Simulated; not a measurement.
# Calculations on MnCl$_{2}$

Part 1: Relaxation

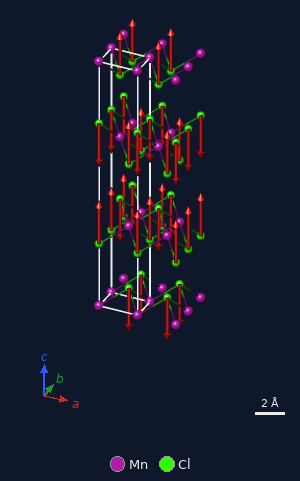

A relaxation of solid MnCl₂ (set up in R-3m). The starting structure is drawn; red arrows show the displacements (the part carried along by the change of the cell is left out), magnified 30 times.

A ball-and-stick model of the conventional cell (3 times the calculation's cell), repeated 2 × 2 × 1 with one cell outlined, seen slightly off an axis. Lengths and directions refer to the drawn axes.

Case: relaxed at -1 GPa.

Method: DFT PBE+D3(BJ), scalar-relativistic, plane waves, PAW. (plane-wave cutoff 420 eV; k-point mesh 9 × 9 × 9; occupations gaussian; smearing width 0.02 eV; target pressure -1 GPa; collinear spin; cell and atoms relaxed; force threshold 0.008 eV/Å; at most 50 steps)

Which element moves most?

Answer. Chlorine: up to 0.10 Å, against 0.00 Å for manganese.

What did the optimiser do to the structure, and how much energy did it gain?

Answer. The largest moves relative to the cell, 0.10 Å, are those of Cl atoms. Mn stays in place. Cell: a = b 3.673 → 3.693 Å (+0.5 %), c 17.515 → 18.745 Å (+7.0 %). Volume +8.2 %. Among the contacts that change: Cl–Mn 2.538 → 2.544 Å. The space group stays R-3m (No. 166). The energy rises by 22.4 meV per cell of the calculation in 5 accepted moves (6 points after the start). With the target pressure of -1 GPa, the enthalpy E + pV changes by −12.4 meV per cell of the calculation. Largest force component: 0.061 eV/Å at the start, 0.0021 eV/Å at the end. The pressure goes from −0.49 to −0.97 GPa. The SCF was repeated once at an unchanged geometry on a basis and grid sized afresh for the cell, which shifted the energy by 1.0 meV per cell of the calculation at most. The run took of the order of 2.3 core-minutes on a shared host.

Part 2: Relaxation

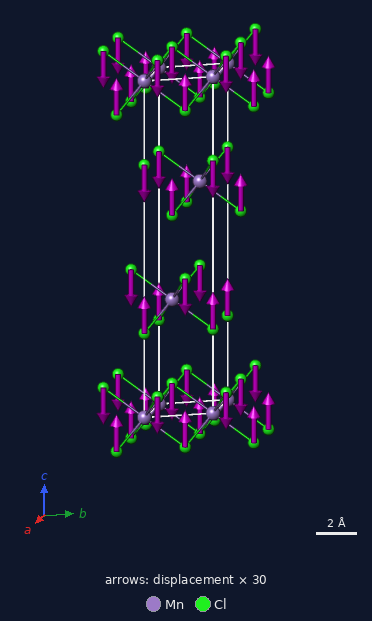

A relaxation of crystalline MnCl₂ (set up in R-3m). The starting structure is drawn; purple arrows show the displacements (the part carried along by the change of the cell is left out), 30 times their true length.

A ball-and-stick model of the conventional cell (3 times the calculation's cell), seen slightly off an axis. Lengths and directions refer to the drawn axes.

Level of theory: DFT PBE+D3(BJ), scalar-relativistic, plane waves, PAW. Set-up: plane-wave cutoff 420 eV; k-point mesh 9 × 9 × 9; occupations gaussian; smearing width 0.02 eV; collinear spin; cell and atoms relaxed; force threshold 0.005 eV/Å; at most 80 steps.

**Which element moves most?**

Chlorine: up to 0.065 Å, against 0.000 Å for manganese.

**Describe the change and its energy.**

Over 4 accepted moves (5 points after the start) the energy falls by 14.1 meV per atom. The largest force component goes from 0.52 to under 0.0001 eV/Å. Pressure: −2.47 GPa at the start and 0.00 GPa at the end. The SCF was repeated once at an unchanged geometry on a basis and grid sized afresh for the cell, which shifted the energy by 0.1 meV per atom at most. The largest moves relative to the cell, 0.065 Å, are those of Cl atoms. Mn stays in place. The volume changes by −1.4 %, with a = b 3.686 → 3.661 Å (−0.7 %), c 17.470 → 17.457 Å (−0.1 %). Some distances before and after: Cl–Mn 2.578 → 2.529 Å. The space group stays R-3m (No. 166).

Part 3: A change

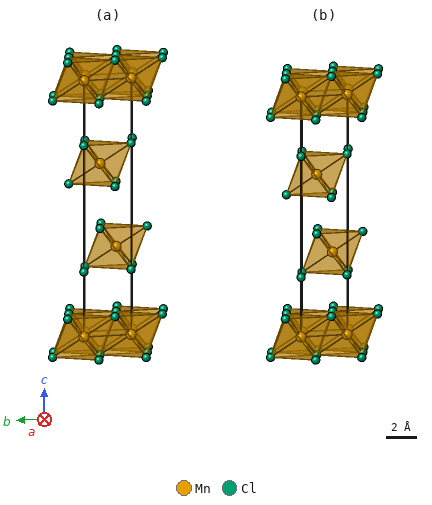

Left: crystalline MnCl$_{2}$ (set up in R-3m). Right: the same structure after one change, at the same scale. The picture is a polyhedral view of the conventional cell (3 times the calculation's cell), seen from a free direction. Lengths and directions refer to the drawn axes.

Method: DFT PBE+D3(BJ), scalar-relativistic, plane waves, PAW. Settings: plane-wave cutoff 420 eV; k-point mesh 9 × 9 × 9; occupations gaussian; smearing width 0.02 eV; collinear spin.

The crystal is put under a hydrostatic pressure of 4 GPa. Cell and atoms are relaxed at that pressure.

What does the change do?

Cell: a = b 3.661 → 3.566 Å (−2.6 %), c 17.457 → 16.341 Å (−6.4 %). Volume −11.2 %. The largest moves relative to the cell, 0.095 Å, are those of Cl atoms. Mn stays in place. Some distances before and after: Cl–Mn 2.529 → 2.487 Å. The space group stays R-3m (No. 166). Energy change: +26.3 meV per atom. Pressure: 0.0 GPa before, 4.0 GPa after. The absolute magnetisation stays at 5.00 μB per cell.

Part 4: Series

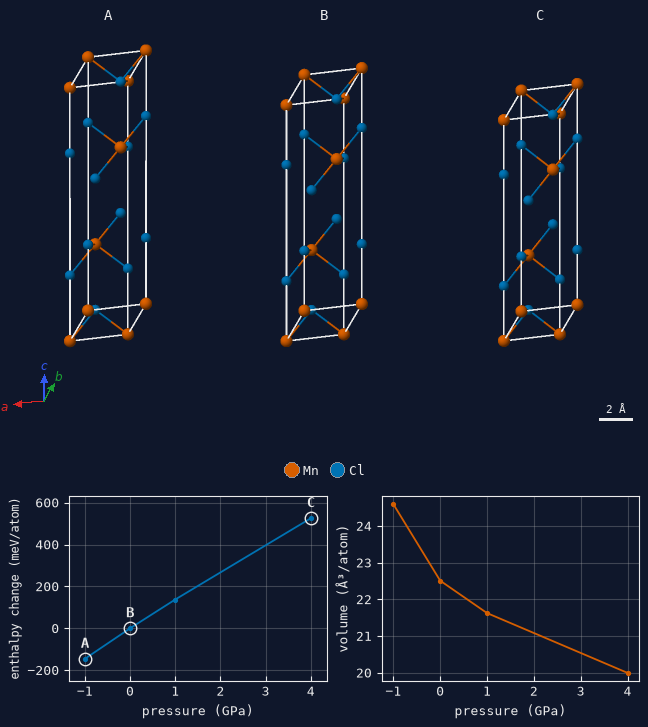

Members of a series of calculations on solid MnCl2 (set up in R-3m), marked on the first curve. A ball-and-stick model of the conventional cell (3 times the calculation's cell), seen from a free direction. Lengths and directions refer to the drawn axes.

These are results of DFT PBE+D3(BJ), scalar-relativistic, plane waves, PAW, not measurements. (plane-wave cutoff 420 eV; k-point mesh 9 × 9 × 9; occupations gaussian; smearing width 0.02 eV; collinear spin)

### How does the crystal respond to pressure?

The structure is relaxed at several pressures. A (pressure −1.0 GPa): enthalpy change −146 meV/atom, volume 24.59 Å³ per atom. B (pressure 0.0 GPa): enthalpy change 0.0 meV/atom, volume 22.51 Å³ per atom. C (pressure 4.0 GPa): enthalpy change 526 meV/atom, volume 20.00 Å³ per atom. The rest compares A with C. The drawn cell changes as follows: a = b 3.693 → 3.566 Å (−3.4 %), c 18.745 → 16.341 Å (−12.8 %); the volume changes by −18.7 %. Among the bonded contacts that change: Cl–Mn 2.544 → 2.487 Å.
